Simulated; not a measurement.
WS$_{2}$: geometry relaxation

WS$_{2}$ (6 atoms in the cell), computed with DFT PBE+D3(BJ), scalar-relativistic, plane waves, PAW, no spin polarisation.

The structure derives from a Materials Project entry. It belongs to a series of runs on one base structure; here: equal strain along all axes, cell held, atoms relaxed: -3.0 %. Figures and captions count atoms from 1; the log counts them from 0 in places.

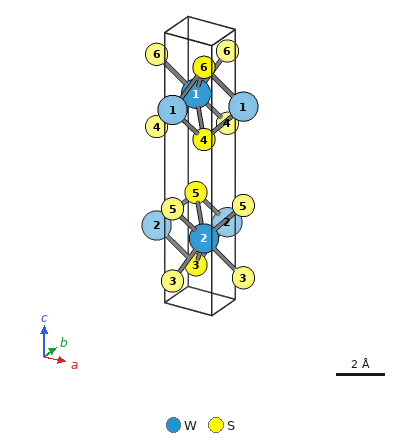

The structure as given in the input (ball-and-stick view of the cell of the calculation, seen slightly off an axis; neighbours outside the cell are drawn fainter; atoms are numbered from 1 in the order of the input). Near neighbours in the crystal (not all of them lie inside the picture): W has 6 S at 2.37 Å; S has 3 W at 2.37 Å.

## The input
```yaml
crystal:
  lattice:
    - [3.0595335498, 0.0, 0.0]
    - [-1.5297667749, 2.6496337778, 0.0]
    - [0.0, 0.0, 11.7811103733]
  atoms:
    - { symbol: W, position: [0.3333333333, 0.6666666667, 0.7500609603] }
    - { symbol: W, position: [0.6666666667, 0.3333333333, 0.2499390397] }
    - { symbol: S, position: [0.3333333333, 0.6666666667, 0.1160999455] }
    - { symbol: S, position: [0.6666666667, 0.3333333333, 0.6162206322] }
    - { symbol: S, position: [0.3333333333, 0.6666666667, 0.3837793678] }
    - { symbol: S, position: [0.6666666667, 0.3333333333, 0.8839000545] }
basis:
  ecutwfc: 420
kpoints:
  mp_grid: { grid: [12, 12, 4] }
hamiltonian:
  xc: pbe
  dispersion: d3bj
scf:
  occupations: { method: gaussian, width: 0.02 }
output:
  forces: true
  stress: true
  eigenvalues: true
relax:
  adjacent_minimum: "off"
  f_tol: 0.008
  max_steps: 40
```

Run on 1 thread of Arm Neoverse V1, 24 GiB of memory available, shared host.

Launched with:
```bash
dft run input.yaml --threads 1 --pin off --max-ram 2560MiB --backend cpu --events-out ev --progress --plain --runs-dir out
```

## Log
```
Warning: output.stress: scf.convergence.dr2_threshold = 6.4e-8 eV (the default of a walk held to its f_tol) is looser than the 6e-10 eV advised for a printed stress (1e-10 eV for each atom of the cell: 6). What an SCF threshold leaves in a stress goes as its square root, and in the free energy as the threshold itself, and one threshold admits the most on a small cell: of the crystals measured, under no hybrid functional and no lock of the moments, on runs that ended without the residual-converged pass, on stresses that held no estimate of that error, the worst erred by over 100 MPa in a component at 1e-7 eV an atom and by under 5 at 1e-10. Every solve of this run answers to scf.convergence.dr2_threshold, and the tensor of one is reported: a single SCF on the reported geometry and on this run's grids (its basis.xc_grid and basis.ecutrho_ratio typed), with scf.convergence.dr2_threshold at 6e-10 eV or tighter, prints it and tightens no other solve. Else set scf.convergence.dr2_threshold to 6e-10 eV or tighter. The threshold is an SCF's pass mark: one that does not reach it within its budget of iterations ends unconverged, or closes short of it on a stop that the run arms, and scf.convergence.dr2_threshold's page says what that costs each kind of run
Engine: dft, aarch64-unknown-linux-gnu
Pseudopotentials: kind: paw
Pseudopotential: W, paw, valence charge 14, recommended cutoff 420 eV (normal), W.paw
Pseudopotential: S, paw, valence charge 6, recommended cutoff 420 eV (normal), S.paw
Functional definition: PBE
  parameter kappa = 0.804
  parameter beta = 0.06672455060314922
  exchange = pbe_x(kappa = kappa, mu = beta*pi^2/3)
  correlation = pbe_c(beta = beta)
Crystal: 6 atoms, lattice volume = 95.505 Å³
Basis set: ecut = 420 eV, 1863 PW (Γ), exchange–correlation on 48×48×160 points (8 copies of the dense FFT grid, shifted against one another)
Bands: 32, of which v1, the nominal top of the filled ones, is band 26 counted from 1 (25 counted from 0)
Symmetry: 12 space group operations
Space group: P-3m1 (ITA 164), of the structure as read, at distance tolerance 4.6e-5 Å
k-points: 69 of 576
Non-local potential: W, projectors of the file, l = 0: 3, l = 1: 2, l = 2: 2, l = 3: 1
Non-local potential: S, projectors of the file, l = 0: 2, l = 1: 2, l = 2: 2
PAW form: soft (Blöchl's): semilocal exchange-correlation on the pseudo side does not see the compensation charge
PAW one-centre angular grid: W, 590 points (default); XC on 64 Gauss nodes
PAW one-centre angular grid: S, 110 points (default); XC on 64 Gauss nodes
Initial density: superposition of atomic densities (neutral atoms: chi_scale 0, normalization atom), corrected by the library's trained network
Initial wavefunctions: pseudopotential atomic-orbital guess
Functional: x = pbe(κ = 0.804, μ = 0.2195149727645171), c = pbe(β = 0.06672455060314922)
SCF iter   1: F=—  HF=-24385.052158 eV  |F-HF|=—  |Δ(HF+E_count)|=         —  Δρ=5.91e-3  dr2=1.57e-2  ethr=1.77e-3  ⟨swp⟩=6.9  Hψ=10729  notcnv=0
preconditioner: auto → Resta (q_TF=auto, 2.465 Å⁻¹)  ε∞=7.6  [insulator: Δε(μ)=0.708 eV  Ē_g=8.848 eV  σ=0.020 eV  W_gap=1.00  n_scr=26 (ndim 8)  ℏωp=22.8 eV  f_vac=0.002  D(μ)=0.00/eV (n_scr^D=0)  ε∞_Penn≈7.6]
SCF iter   2: F=—  HF=-24385.055337 eV  |F-HF|=—  |Δ(HF+E_count)|=   3.18e-3  Δρ=3.35e-3  dr2=4.58e-3  ethr=3.01e-5  ⟨swp⟩=2.2  Hψ=3949  notcnv=0  defer=99
SCF iter   3: F=—  HF=-24385.059505 eV  |F-HF|=—  |Δ(HF+E_count)|=   4.17e-3  Δρ=3.59e-4  dr2=1.51e-4  ethr=8.81e-6  ⟨swp⟩=2.0  Hψ=3390  notcnv=0  defer=99
SCF iter   4: F=—  HF=-24385.059516 eV  |F-HF|=—  |Δ(HF+E_count)|=   1.13e-5  Δρ=1.16e-4  dr2=1.51e-5  ethr=2.91e-7  ⟨swp⟩=2.0  Hψ=3113  notcnv=0  defer=99
SCF iter   5: F=—  HF=-24385.059521 eV  |F-HF|=—  |Δ(HF+E_count)|=   4.90e-6  Δρ=6.04e-5  dr2=9.49e-6  ethr=2.91e-8  ⟨swp⟩=2.0  Hψ=3351  notcnv=0  defer=99
SCF iter   6: F=-24385.059521 eV  HF=-24385.059521 eV  |F-HF|=8.56e-8  |Δ(HF+E_count)|=   3.85e-7  Δρ=1.12e-5  dr2=1.08e-7  ethr=3.08e-9  ⟨swp⟩=7.9  Hψ=10007  notcnv=0
SCF 1 converged in 6 iterations: F = -24385.059521 eV  dr2 = 1.08e-7
  greatest PAW one-centre occupation: 1.000 electrons in one spin orbital (limit 2), on the W atom at site 1 (counted from 0), in its partial waves of l = 0
relax step   1: F+E_penalty+E_count = -24385.05952071 eV  Δ(F+E_penalty+E_count) = +0.000e0 eV  max|allowed force component| = 5.777e-1 eV/Å  Δτ_max = 0.0000 Å  (6 SCF iters, dr2 threshold 1.60e-6 eV, accepted)
Initial density: handed on by an earlier stage of this run
Initial wavefunctions: those handed on with the density
iter 1 solved again at ethr=2.66e-5 eV; its pass at ethr=3.10e-3 eV (dr2=1.38e-2 eV) is discarded
SCF iter   1: F=—  HF=-24385.085355 eV  |F-HF|=—  |Δ(HF+E_count)|=         —  Δρ=3.32e-3  dr2=1.34e-2  ethr=2.66e-5  ⟨swp⟩=2.1  Hψ=7749  notcnv=0  defer=100
preconditioner: auto → Resta (q_TF=auto, 2.465 Å⁻¹)  ε∞=7.8  [insulator: Δε(μ)=0.644 eV  Ē_g=8.739 eV  σ=0.020 eV  W_gap=1.00  n_scr=26 (ndim 8)  ℏωp=22.8 eV  f_vac=0.000  D(μ)=0.00/eV (n_scr^D=0)  ε∞_Penn≈7.8]
SCF iter   2: F=—  HF=-24385.083063 eV  |F-HF|=—  |Δ(HF+E_count)|=   2.29e-3  Δρ=1.56e-3  dr2=1.85e-3  ethr=2.58e-5  ⟨swp⟩=2.1  Hψ=3124  notcnv=0  defer=100
SCF iter   3: F=—  HF=-24385.082571 eV  |F-HF|=—  |Δ(HF+E_count)|=   4.92e-4  Δρ=7.05e-4  dr2=4.72e-4  ethr=3.56e-6  ⟨swp⟩=2.4  Hψ=3163  notcnv=0  defer=100
SCF iter   4: F=—  HF=-24385.082466 eV  |F-HF|=—  |Δ(HF+E_count)|=   1.04e-4  Δρ=1.06e-4  dr2=1.34e-5  ethr=9.07e-7  ⟨swp⟩=2.1  Hψ=3174  notcnv=0  defer=100
SCF iter   5: F=-24385.082469 eV  HF=-24385.082469 eV  |F-HF|=1.58e-7  |Δ(HF+E_count)|=   2.12e-6  Δρ=2.01e-5  dr2=4.25e-7  ethr=2.58e-8  ⟨swp⟩=9.8  Hψ=10008  notcnv=0
SCF 2 converged in 5 iterations: F = -24385.082469 eV  dr2 = 4.25e-7
relax step   2: F+E_penalty+E_count = -24385.08246874 eV  Δ(F+E_penalty+E_count) = -2.295e-2 eV  max|allowed force component| = 2.528e-1 eV/Å  Δτ_max = 0.0402 Å  (5 SCF iters, dr2 threshold 2.09e-5 eV, accepted)
SCF iter   1: F=—  HF=-24385.088166 eV  |F-HF|=—  |Δ(HF+E_count)|=         —  Δρ=1.62e-3  dr2=2.95e-3  ethr=5.55e-5  ⟨swp⟩=3.0  Hψ=5186  notcnv=0  defer=99
preconditioner: auto → Resta (q_TF=auto, 2.465 Å⁻¹)  ε∞=7.8  [insulator: Δε(μ)=0.677 eV  Ē_g=8.762 eV  σ=0.020 eV  W_gap=1.00  n_scr=26 (ndim 8)  ℏωp=22.8 eV  f_vac=0.001  D(μ)=0.00/eV (n_scr^D=0)  ε∞_Penn≈7.8]
SCF iter   2: F=—  HF=-24385.087851 eV  |F-HF|=—  |Δ(HF+E_count)|=   3.15e-4  Δρ=7.85e-4  dr2=3.46e-4  ethr=5.68e-6  ⟨swp⟩=1.0  Hψ=2774  notcnv=0  defer=99
SCF iter   3: F=—  HF=-24385.087785 eV  |F-HF|=—  |Δ(HF+E_count)|=   6.57e-5  Δρ=3.45e-4  dr2=7.92e-5  ethr=6.65e-7  ⟨swp⟩=2.4  Hψ=3099  notcnv=0  defer=99
SCF iter   4: F=-24385.087774 eV  HF=-24385.087775 eV  |F-HF|=1.01e-6  |Δ(HF+E_count)|=   9.69e-6  Δρ=4.32e-5  dr2=2.81e-6  ethr=7.68e-9  ⟨swp⟩=8.9  Hψ=11464  notcnv=0
SCF 3 converged in 4 iterations: F = -24385.087774 eV  dr2 = 2.81e-6
relax step   3: F+E_penalty+E_count = -24385.08777424 eV  Δ(F+E_penalty+E_count) = -5.306e-3 eV  max|allowed force component| = 1.310e-2 eV/Å  Δτ_max = 0.0214 Å  (4 SCF iters, dr2 threshold 4.00e-6 eV, accepted)
SCF iter   1: F=—  HF=-24385.088001 eV  |F-HF|=—  |Δ(HF+E_count)|=         —  Δρ=8.03e-4  dr2=7.13e-4  ethr=1.27e-5  ⟨swp⟩=3.0  Hψ=5106  notcnv=0  defer=101
preconditioner: auto → Resta (q_TF=auto, 2.465 Å⁻¹)  ε∞=7.8  [insulator: Δε(μ)=0.673 eV  Ē_g=8.766 eV  σ=0.020 eV  W_gap=1.00  n_scr=26 (ndim 8)  ℏωp=22.8 eV  f_vac=0.001  D(μ)=0.00/eV (n_scr^D=0)  ε∞_Penn≈7.8]
SCF iter   2: F=—  HF=-24385.087932 eV  |F-HF|=—  |Δ(HF+E_count)|=   6.91e-5  Δρ=3.91e-4  dr2=6.69e-5  ethr=1.37e-6  ⟨swp⟩=1.0  Hψ=2760  notcnv=0  defer=101
SCF iter   3: F=—  HF=-24385.088007 eV  |F-HF|=—  |Δ(HF+E_count)|=   7.55e-5  Δρ=1.79e-4  dr2=1.55e-5  ethr=1.29e-7  ⟨swp⟩=1.9  Hψ=2364  notcnv=0  defer=101
SCF iter   4: F=—  HF=-24385.088008 eV  |F-HF|=—  |Δ(HF+E_count)|=   6.32e-7  Δρ=1.56e-5  dr2=4.01e-7  ethr=2.98e-8  ⟨swp⟩=2.5  Hψ=3452  notcnv=0  defer=101
SCF iter   5: F=—  HF=-24385.088008 eV  |F-HF|=—  |Δ(HF+E_count)|=   8.00e-8  Δρ=6.12e-6  dr2=8.47e-8  ethr=1.23e-10  ⟨swp⟩=9.6  Hψ=9904  notcnv=0
SCF iter   6: F=-24385.088008 eV  HF=-24385.088008 eV  |F-HF|=1.70e-9  |Δ(HF+E_count)|=   4.22e-9  Δρ=2.55e-6  dr2=1.23e-8  ethr=1.23e-10  ⟨swp⟩=4.7  Hψ=7341  notcnv=0
SCF 4 converged in 6 iterations: F = -24385.088008 eV  dr2 = 1.23e-8
relax step   4: F+E_penalty+E_count = -24385.08800815 eV  Δ(F+E_penalty+E_count) = -2.339e-4 eV  max|allowed force component| = 8.787e-4 eV/Å  Δτ_max = 0.0065 Å  (6 SCF iters, accepted)
```

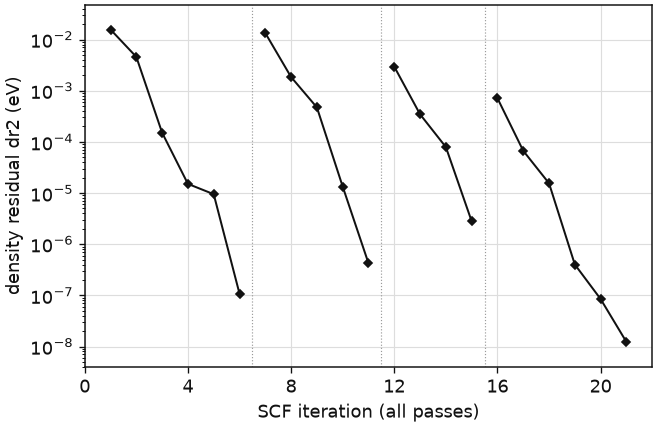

Convergence of the self-consistent field: density residual dr2 against the SCF iteration. The dotted lines part the SCF passes of the relaxation: geometry steps, rejected trials and re-solves on a re-selected basis. The passes take 6, 5, 4 and 6 iterations.

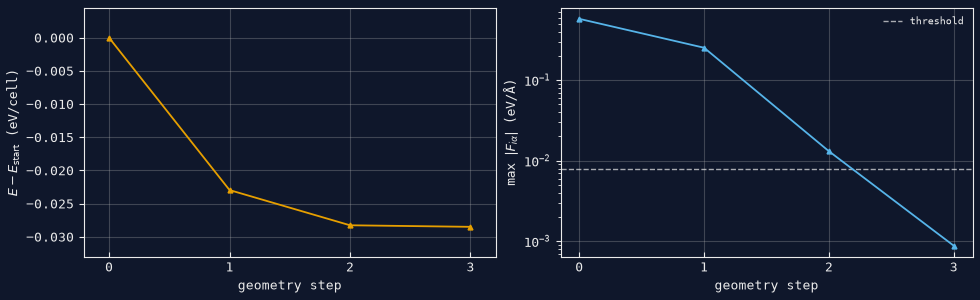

Progress of the relaxation, step by step (the first geometry is step 0 here and step 1 in the log).

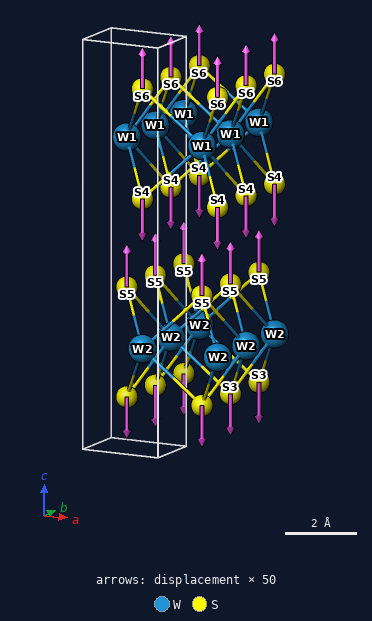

The starting structure with the displacements as pink arrows, magnified 50 times (ball-and-stick view of the cell of the calculation, repeated 2 × 3 × 1, seen slightly off an axis). The largest moves, 0.025 Å, are those of S4 and S5. W stays in place. The lattice vectors keep their values. Among the contacts that change: W1–S4 2.368 → 2.384 Å. The space group, which depends on the tolerance, stays P6_3/mmc (No. 194). After 3 geometry steps the energy has fallen by 28.5 meV per cell of the calculation. Largest force component: 0.58 eV/Å at the start, 0.00088 eV/Å at the end. (Atoms are counted from 1 in the order of the input.)

```
SCF converged after 6 iterations
Free energy (F): -24385.088008 eV
Harris-Foulkes:  -24385.088008 eV  (|F-HF|=1.70e-9)
Internal energy: -24385.088008 eV  (E = F + TS)
E sigma→0 (E₀):  -24385.088008 eV
Fermi energy:    13.975831 eV
--- Per-component energies (eV) ---
  E_band       = -277.563241
  E_kinetic    = 1344.105182
  E_local      = -3031.177295  (includes V_loc(G=0)·N_el)
  E_nonlocal   = 115.348089
  E_hartree    = 1200.571735
  E_xc         = -928.851776
  E_vxc        = -836.214525  (∫ρ·V_xc dr)
  E_paw        = -19526.824263  (= ΣΔE_a)
  E_vpaw       = -270.763857  (= ΣTr[D̂ρ^β])
  E_aug_tail   = -0.000126  (compensation charges beyond the density's cutoff)
  E_ewald      = -3555.383650
  E_disp       = -2.875905  (pairwise vdW)
  E_smearing   = -0.000000  (= −TS)
  E_closure    = 0.000000  (closes the sum)
  Σ components = -24385.088008   (vs F -24385.088008, Δ=0.00e0)
--- Forces (eV/Å), atoms counted from 1 ---
  atom   1  W     -0.00000000    -0.00000000    -0.00062210
  atom   2  W     -0.00000000     0.00000000     0.00062210
  atom   3  S     -0.00000000    -0.00000000     0.00087874
  atom   4  S      0.00000000     0.00000000    -0.00044449
  atom   5  S     -0.00000000    -0.00000000     0.00044449
  atom   6  S      0.00000000     0.00000000    -0.00087874
  max |Σ_I F_I| component: 1.39e-17 eV/Å
--- Stress (GPa, compression-positive) ---
       11.293583       0.000000      -0.000000
        0.000000      11.293583      -0.000000
       -0.000000      -0.000000       4.008511
  P = ⅓ Tr σ = 8.8652 GPa (88.652 kbar)
--- Band table (eV; the first three rows and the last of 69) ---
  k-point 0: bands = ["-60.7932", "-60.7932", "-25.1746", "-25.1745", "-24.8727", "-24.8727", "-24.8727", "-24.8727", "-2.4985", "-2.0248", "-1.0717", "-0.2243", "5.3109", "6.9326", "9.0671", "10.3153", "10.3153", "10.3421", "10.3421", "11.6101", "11.6101", "11.7205", "11.7205", "11.8717", "12.3793", "13.6399", "16.0114", "16.0114", "16.1507", "16.1507", "16.1768", "16.1768"]
  k-point 1: bands = ["-60.7932", "-60.7932", "-25.1746", "-25.1745", "-24.8727", "-24.8727", "-24.8727", "-24.8727", "-2.4500", "-2.1302", "-0.9173", "-0.3343", "5.4935", "6.5862", "9.4900", "10.3190", "10.3190", "10.3379", "10.3379", "11.2390", "11.6261", "11.6261", "11.7041", "11.7041", "12.8487", "13.5588", "16.0361", "16.0361", "16.1337", "16.1337", "16.2007", "16.2007"]
  k-point 2: bands = ["-60.7932", "-60.7932", "-25.1745", "-25.1745", "-24.8727", "-24.8727", "-24.8727", "-24.8727", "-2.3141", "-2.3132", "-0.6089", "-0.6078", "5.9760", "5.9777", "10.3282", "10.3282", "10.3283", "10.3283", "10.3364", "10.3378", "11.6649", "11.6649", "11.6651", "11.6651", "13.3005", "13.3025", "16.0887", "16.0887", "16.0892", "16.0892", "16.2666", "16.2666"]
  k-point 68: bands = ["-60.7599", "-60.7599", "-25.2432", "-25.2432", "-25.1993", "-25.1993", "-25.0669", "-25.0669", "0.5918", "0.5918", "0.7002", "0.7002", "6.7640", "6.7646", "7.1903", "7.1903", "8.1910", "8.1916", "8.4865", "8.4865", "9.8668", "9.8668", "10.2348", "10.2348", "12.9208", "12.9213", "15.3914", "15.3914", "15.9156", "15.9172", "17.1283", "17.1283"]
--- Relaxed structure (4 steps of the walk, 4 accepted, 0 SCFs on fresh bases) ---
  F+E_penalty+E_count = -24385.08800815 eV   max|allowed force component| = 8.787e-4 eV/Å
  atoms:
    - { symbol: W, position: [0.3333333333333333, 0.6666666666666666, 0.7500339187667131] }
    - { symbol: W, position: [0.6666666666666666, 0.3333333333333333, 0.24996608123328717] }
    - { symbol: S, position: [0.3333333333333333, 0.6666666666666666, 0.11400961444556564] }
    - { symbol: S, position: [0.6666666666666666, 0.3333333333333333, 0.6140767716466344] }
    - { symbol: S, position: [0.3333333333333333, 0.6666666666666666, 0.38592322835336573] }
    - { symbol: S, position: [0.6666666666666666, 0.3333333333333333, 0.8859903855544344] }
```

## Trajectory as extended XYZ (Å, eV, eV/Å), 4 frames, from step=1 to step=4
```
6
Lattice="3.0595 0.0000 0.0000 -1.5298 2.6496 0.0000 0.0000 0.0000 11.7811" Properties=species:S:1:pos:R:3:forces:R:3 step=1 energy=-24385.05952
W     0.0000    1.7664    8.8366    0.0000   0.0000  -0.0010
W     1.5298    0.8832    2.9446    0.0000   0.0000   0.0010
S     0.0000    1.7664    1.3678    0.0000   0.0000  -0.5755
S     1.5298    0.8832    7.2598    0.0000   0.0000  -0.5777
S     0.0000    1.7664    4.5213    0.0000   0.0000   0.5777
S     1.5298    0.8832   10.4133    0.0000   0.0000   0.5755
6
Lattice="3.0595 0.0000 0.0000 -1.5298 2.6496 0.0000 0.0000 0.0000 11.7811" Properties=species:S:1:pos:R:3:forces:R:3 step=2 energy=-24385.08247
W     0.0000    1.7664    8.8323    0.0000   0.0000   0.0045
W     1.5298    0.8832    2.9488    0.0000   0.0000  -0.0045
S     0.0000    1.7664    1.3360    0.0000   0.0000   0.2395
S     1.5298    0.8832    7.2196    0.0000   0.0000   0.2528
S     0.0000    1.7664    4.5615    0.0000   0.0000  -0.2528
S     1.5298    0.8832   10.4452    0.0000   0.0000  -0.2395
6
Lattice="3.0595 0.0000 0.0000 -1.5298 2.6496 0.0000 0.0000 0.0000 11.7811" Properties=species:S:1:pos:R:3:forces:R:3 step=3 energy=-24385.08777
W     0.0000    1.7664    8.8428    0.0000   0.0000  -0.0093
W     1.5298    0.8832    2.9383    0.0000   0.0000   0.0093
S     0.0000    1.7664    1.3366    0.0000   0.0000   0.0131
S     1.5298    0.8832    7.2410    0.0000   0.0000  -0.0117
S     0.0000    1.7664    4.5401    0.0000   0.0000   0.0117
S     1.5298    0.8832   10.4445    0.0000   0.0000  -0.0131
6
Lattice="3.0595 0.0000 0.0000 -1.5298 2.6496 0.0000 0.0000 0.0000 11.7811" Properties=species:S:1:pos:R:3:forces:R:3 step=4 energy=-24385.08801
W     0.0000    1.7664    8.8362    0.0000   0.0000  -0.0006
W     1.5298    0.8832    2.9449    0.0000   0.0000   0.0006
S     0.0000    1.7664    1.3432    0.0000   0.0000   0.0009
S     1.5298    0.8832    7.2345    0.0000   0.0000  -0.0004
S     0.0000    1.7664    4.5466    0.0000   0.0000   0.0004
S     1.5298    0.8832   10.4380    0.0000   0.0000  -0.0009
```

## Results in brief

| quantity | value |
| --- | --- |
| outcome | converged |
| space group (tolerance 0.01 Å) | P6₃/mmc (194) |
| electrons treated | 52 |
| free energy | −24385.0880 eV |
| Fermi energy | 13.976 eV |
| gap on the k-point mesh | 0.67 eV |
| pressure | 8.87 GPa |
| final volume | 95.51 Å³ |
| largest force (length of the vector) at the end | 0.001 eV/Å |
| final cell | a = 3.060 Å, b = 3.060 Å, c = 11.781 Å, α = 90.00°, β = 90.00°, γ = 120.00° |
| wall time | 46 s |
| peak memory | 0.45 GiB |

## Remarks

The program warns: the SCF threshold is looser than advised for the printed stress. Spin–orbit coupling is left out, which matters for W.
